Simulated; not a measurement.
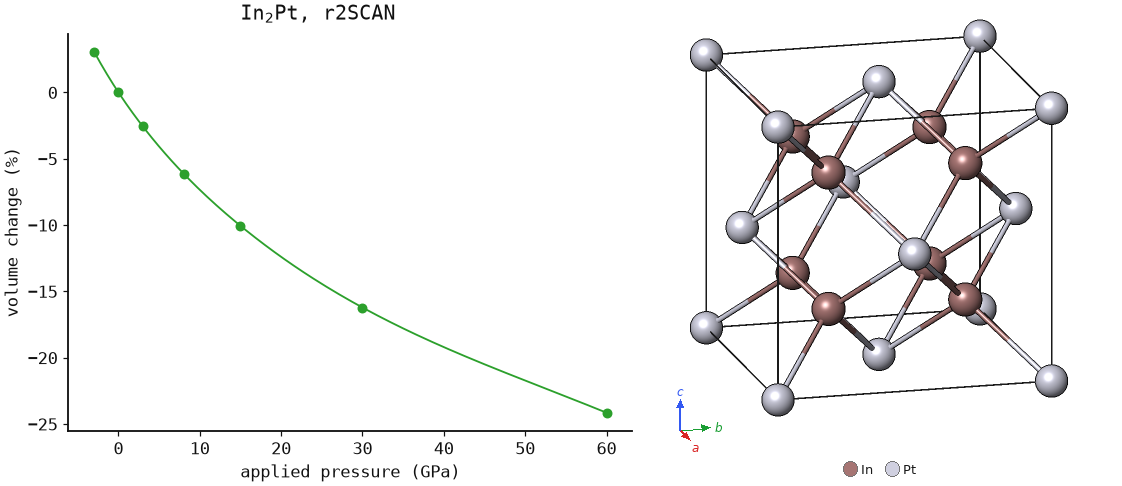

The plot gives the computed volume change against applied pressure for In₂Pt, space group Fm-3m (No. 225). The conventional cell is drawn beside the plot.

Starting cell:
```cif
data_structure
_symmetry_space_group_name_H-M 'P 1'
_symmetry_Int_Tables_number 1
_cell_length_a 4.5286
_cell_length_b 4.5286
_cell_length_c 4.5286
_cell_angle_alpha 60.000
_cell_angle_beta 60.000
_cell_angle_gamma 60.000
_cell_volume 65.67
loop_
_atom_site_label
_atom_site_type_symbol
_atom_site_fract_x
_atom_site_fract_y
_atom_site_fract_z
_atom_site_occupancy
In1 In 0.25000 0.25000 0.25000 1
In2 In 0.75000 0.75000 0.75000 1
Pt1 Pt 0.00000 0.00000 0.00000 1
```

Computed with an electronic-structure code: volume, enthalpy and cell of a crystal along a series of hydrostatic pressures at zero temperature, keeping its symmetry; changes are against the given cell; the k mesh follows the cell and the gap; plane waves with PAW datasets, Γ-centred k mesh. Level: r2SCAN, no spin polarisation.

- wave cutoff: 500 eV
- occupations: Gaussian
- k mesh at zero pressure: 12×12×12
- smearing width at zero pressure: 0.1 eV

Question: How does the volume change vary with applied pressure?

Answer: It falls from 3.07 % at applied pressure −3 GPa to −24.15 % at 60 GPa.

Question: Is there a gap?

Answer: No, the levels on the k mesh show a metal at every point.

Limits of the calculation: far from the equilibrium volume.

The computed values:

| applied pressure (GPa) | volume change (%) |
| --- | --- |
| −3 | 3.07 |
| 0 | 0.00 |
| 3 | −2.57 |
| 8 | −6.12 |
| 15 | −10.06 |
| 30 | −16.22 |
| 60 | −24.15 |

Time and hardware: 7 timed runs behind this (inputs of 3 atoms) took 69 to 90 s of wall time each (median 76 s), on one thread of Arm Neoverse V1 (where recorded). For example: r2SCAN cell relaxation, 90 s. Launch command of the longest: `dft run input.yaml --threads 1 --pin off --max-ram 2560MiB --backend cpu --events-out ev --progress --plain --runs-dir out`. Some hosts were shared with other jobs. The program was a development build.
